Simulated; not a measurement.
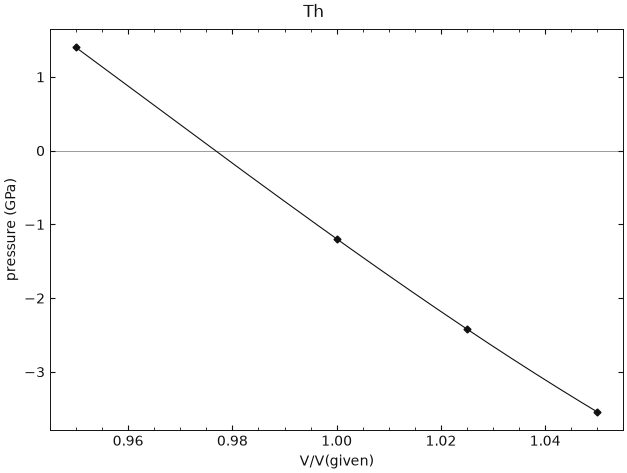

Plotted: pressure against V/V(given) for Th, space group Fm-3m (No. 225).

Cell as given: a = 3.595 Å, b = 3.595 Å, c = 3.595 Å, α = 60.00°, β = 60.00°, γ = 60.00°; 1 atom.

Computed with an electronic-structure code: periodic Kohn-Sham DFT of a crystal at fixed atoms, scaled to the stated factor times the given cell; pressure positive in compression. Level: PBE, no spin-orbit coupling.

| setting | value |
| --- | --- |
| method | frozen-core PAW |
| relativity | scalar |
| k mesh | 11×11×11 |
| occupations | Fermi–Dirac |
| smearing width | 0.05 eV |
| wave cutoff | 420 eV |
| PAW set | soft_2 |

V(given) is 32.86 Å³/atom.

Tabulate the plotted points.

| V/V(given) | pressure (GPa) |
| --- | --- |
| 0.950 | 1.399 |
| 1.000 | −1.196 |
| 1.025 | −2.420 |
| 1.050 | −3.544 |

Limits of the calculation: no spin-orbit coupling on heavy atoms.

Time and hardware: 4 timed runs behind this needed 2.8 to 5.2 s of wall time each, on one thread (processor not recorded). The program was a development build.
